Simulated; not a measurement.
## Geometry relaxation, with input and output: Al₆HN₆O (part 6 of 6)

The same run, continued: Al₆HN₆O (slab, 14 atoms in the cell); DFT r2SCAN, scalar-relativistic, plane waves, PAW, spin-polarised; cutoff 500 eV, 9×6×1 k-mesh, Gaussian smearing of 0.05 eV, collinear spins. The structure derives from an entry of the Crystallography Open Database. The input holds or restrains some coordinates. It belongs to a series of runs on one base structure; here: OH put at a top N site.

Geometry of the input (Å; fractional positions):
```
3.1067  0.0000  0.0000
0.0000  4.9784  0.0000
0.0000  0.0000  26.1577
Al 0.0000  0.9983  0.3250
N  0.0000  0.6167  0.3250
Al 0.5000  0.4983  0.3592
N  0.5000  0.1167  0.3592
Al 0.5000  0.9983  0.4278
N  0.5000  0.6167  0.4278
Al 0.0000  0.4964  0.4601
N  0.0000  0.1167  0.4609
Al 0.0000  1.0038  0.5330
N  0.0000  0.6223  0.5306
Al 0.5000  0.4731  0.5546
N  0.5000  0.1217  0.5620
O  0.5000  0.1217  0.6147
H  0.5822  0.0599  0.6484
```

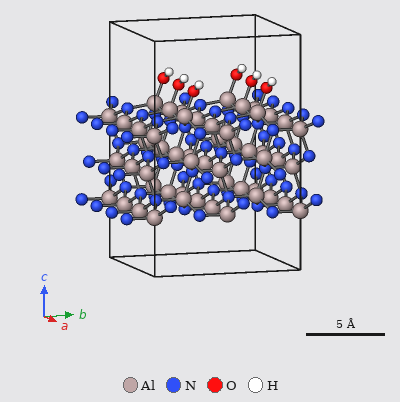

**Figure 1.** The geometry at step 25 of the log (ball-and-stick view of the 3 × 2 repeat of the cell, with the vacuum cut short, seen slightly off an axis; bonded neighbours outside the cell are drawn too).

### Trajectory as extended XYZ, continued
```
14
Lattice="3.1067 0.0000 0.0000 0.0000 4.9784 0.0000 0.0000 0.0000 26.1577" Properties=species:S:1:pos:R:3:forces:R:3 step=23 energy=-6150.58970
Al    0.0000    4.9700    8.5000    0.0001  -2.0343   2.0780
N     0.0000    3.0701    8.5000    0.0000   0.9501   0.4798
Al    1.5533    2.4808    9.3968   -0.0008   1.1440  -1.7506
N     1.5533    0.5809    9.3968    0.0004   0.3305  -1.3351
Al    1.5533    4.9700   11.1905    0.0068  -0.3762   0.0757
N     1.5533    3.0701   11.1905   -0.0186   0.1660   0.3676
Al   -0.0013    2.5067   12.0804    0.0146   0.0007   0.0789
N     0.0002    0.6049   12.0621    0.0067  -0.0296  -0.0447
Al    0.0111    4.9925   13.8658   -0.0360  -0.0514   0.1065
N    -0.0013    3.1264   13.8641   -0.0148   0.0104  -0.0032
Al    1.5493    2.6246   14.8094    0.0646   0.0086   0.0642
N     1.5638    0.7443   14.5844    0.0049   0.0545  -0.1186
O     1.4143   -1.5561   16.3372   -0.0707  -0.0022   0.0797
H     2.1853   -1.2870   16.8458    0.0434  -0.1705  -0.0783
14
Lattice="3.1067 0.0000 0.0000 0.0000 4.9784 0.0000 0.0000 0.0000 26.1577" Properties=species:S:1:pos:R:3:forces:R:3 step=24 energy=-6150.61605
Al    0.0000    4.9700    8.5000    0.0000  -2.0345   2.0789
N     0.0000    3.0701    8.5000    0.0000   0.9509   0.4792
Al    1.5533    2.4808    9.3968   -0.0005   1.1431  -1.7410
N     1.5533    0.5809    9.3968   -0.0001   0.3315  -1.3350
Al    1.5533    4.9700   11.1905   -0.0008  -0.4109   0.0527
N     1.5533    3.0701   11.1905   -0.0137   0.1155   0.4447
Al   -0.0010    2.5033   12.0858    0.0122  -0.0183   0.0080
N    -0.0002    0.5993   12.0619    0.0047  -0.0045   0.0049
Al    0.0044    4.9740   13.8666   -0.0104   0.0006  -0.0229
N    -0.0009    3.1130   13.8722   -0.0033   0.0549   0.0584
Al    1.5505    2.6040   14.8188    0.0275  -0.0370  -0.0239
N     1.5576    0.7315   14.5653    0.0076  -0.0117  -0.0095
O     1.4357   -1.6607   16.3835    0.0076   0.0100   0.0549
H     2.2360   -1.4759   16.8875   -0.0310  -0.0897  -0.0508
14
Lattice="3.1067 0.0000 0.0000 0.0000 4.9784 0.0000 0.0000 0.0000 26.1577" Properties=species:S:1:pos:R:3:forces:R:3 step=25 energy=-6150.62459
Al    0.0000    4.9700    8.5000    0.0000  -2.0346   2.0796
N     0.0000    3.0701    8.5000    0.0001   0.9513   0.4790
Al    1.5533    2.4808    9.3968    0.0000   1.1441  -1.7396
N     1.5533    0.5809    9.3968   -0.0001   0.3325  -1.3350
Al    1.5533    4.9700   11.1905    0.0018  -0.4528   0.0038
N     1.5533    3.0701   11.1905    0.0006   0.0675   0.4942
Al   -0.0001    2.4984   12.0883   -0.0002  -0.0044   0.0033
N     0.0000    0.5945   12.0604   -0.0012  -0.0051   0.0076
Al    0.0022    4.9520   13.8587    0.0051   0.0051   0.0413
N     0.0009    3.0969   13.8802   -0.0152  -0.0218  -0.0302
Al    1.5521    2.5701   14.8194    0.0038   0.0282   0.0567
N     1.5557    0.7024   14.5535    0.0091   0.0259  -0.0215
O     1.4368   -1.7674   16.4146    0.1715  -0.0065   0.0719
H     2.2497   -1.6652   16.9288   -0.1753  -0.0303  -0.1111
14
Lattice="3.1067 0.0000 0.0000 0.0000 4.9784 0.0000 0.0000 0.0000 26.1577" Properties=species:S:1:pos:R:3:forces:R:3 step=26 energy=-6150.62547
Al    0.0000    4.9700    8.5000    0.0000  -2.0355   2.0789
N     0.0000    3.0701    8.5000    0.0001   0.9516   0.4778
Al    1.5533    2.4808    9.3968   -0.0002   1.1456  -1.7358
N     1.5533    0.5809    9.3968    0.0000   0.3329  -1.3321
Al    1.5533    4.9700   11.1905    0.0034  -0.4585   0.0232
N     1.5533    3.0701   11.1905   -0.0019   0.0530   0.5008
Al   -0.0002    2.4973   12.0890   -0.0002  -0.0020  -0.0032
N     0.0001    0.5930   12.0625   -0.0008   0.0060  -0.0132
Al    0.0032    4.9505   13.8613    0.0007   0.0094  -0.0037
N    -0.0005    3.0947   13.8807    0.0001   0.0331   0.0203
Al    1.5511    2.5700   14.8226    0.0014  -0.0089  -0.0062
N     1.5569    0.7046   14.5507    0.0012  -0.0219   0.0042
O     1.4345   -1.7900   16.4237    0.0360  -0.0030   0.0101
H     2.2428   -1.7017   16.9414   -0.0399  -0.0015  -0.0218
14
Lattice="3.1067 0.0000 0.0000 0.0000 4.9784 0.0000 0.0000 0.0000 26.1577" Properties=species:S:1:pos:R:3:forces:R:3 step=27 energy=-6150.62558
Al    0.0000    4.9700    8.5000    0.0000  -2.0351   2.0791
N     0.0000    3.0701    8.5000    0.0000   0.9515   0.4782
Al    1.5533    2.4808    9.3968   -0.0002   1.1449  -1.7365
N     1.5533    0.5809    9.3968    0.0000   0.3327  -1.3334
Al    1.5533    4.9700   11.1905    0.0034  -0.4551   0.0162
N     1.5533    3.0701   11.1905   -0.0023   0.0610   0.4996
Al   -0.0002    2.4979   12.0891   -0.0006   0.0007  -0.0019
N     0.0001    0.5939   12.0615   -0.0003   0.0004  -0.0011
Al    0.0034    4.9518   13.8606    0.0002  -0.0070   0.0006
N    -0.0007    3.0966   13.8808   -0.0006   0.0015   0.0013
Al    1.5510    2.5695   14.8212    0.0009   0.0009  -0.0045
N     1.5571    0.7037   14.5508    0.0007   0.0027  -0.0019
O     1.4314   -1.7918   16.4219    0.0024  -0.0003   0.0049
H     2.2374   -1.7020   16.9412   -0.0035   0.0004  -0.0002
```

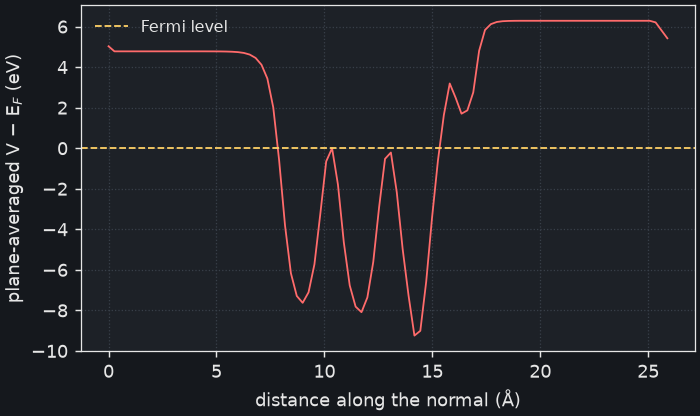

**Figure 2.** Plane average of the electrostatic potential energy of an electron across the cell, from the Fermi level. The vacuum level lies 6.28 eV above the Fermi level on the upper side and 4.78 eV on the lower.

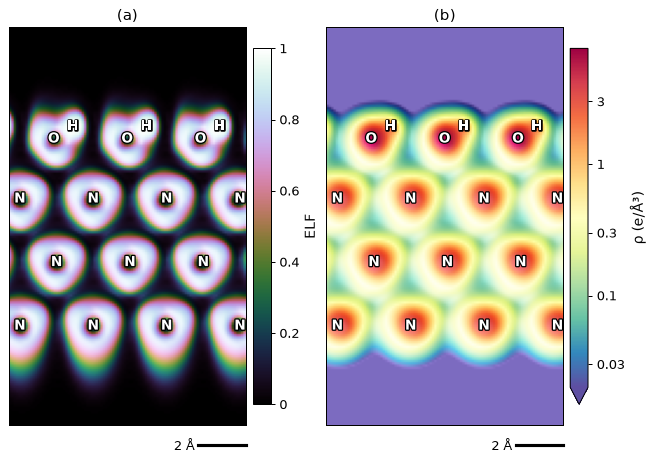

**Figure 3.** (a) electron localisation function; (b) valence pseudo-density on the (010) plane of the calculation cell, a cut from vacuum to vacuum. Atoms in the plane: N, O and H. O–H (0.96 Å): the density is about 3.8 e/Å³ at the midpoint; the ELF climbs to about 1 towards the hydrogen, as it does in any bond to H (a covalent bond by its length). The density dies away to nearly zero in the vacuum. In a PAW calculation such maps are meaningful between the atoms, not at the nuclei.

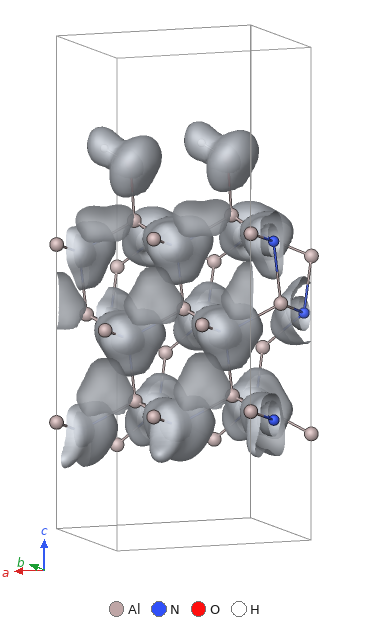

**Figure 4.** Isosurface of the ELF at 0.75 (grey), seen at an oblique angle. Core shells and regions of very low density are left out. Sticks mark near contacts. Along the contacts the grid gives the following. O–H (0.96 Å): the ELF climbs to about 1 towards the hydrogen (a covalent bond by its length). Al–O (1.72 Å): the ELF is about 0.85 at the midpoint.

### Key numbers

```tsv
quantity	value
outcome	converged under the restraints of the input
electrons treated	55
free energy	−6150.6256 eV
vacuum level above the Fermi level, top face	6.28 eV
vacuum level above the Fermi level, bottom face	4.78 eV
Fermi energy	−1.196 eV
gap on the k-point mesh	0.59 eV
net moment of the cell	1.00 μB
integrated absolute moment	1.11 μB
final volume	404.56 Å³
work function (upper face)	6.28 eV
largest force (length of the vector) at the end, held atoms and coordinates included	2.909 eV/Å
hardware	4 threads of Intel Xeon @ 2.50GHz (Skylake/Cascade Lake), 192 GiB of memory available, shared host
wall time	51 min (CPU time 3.2 h)
peak memory	2.4 GiB
```

### Remarks

The electronic state found may not be the lowest one. Warnings of the run: the exchange-correlation potential is rough where the density is thin.
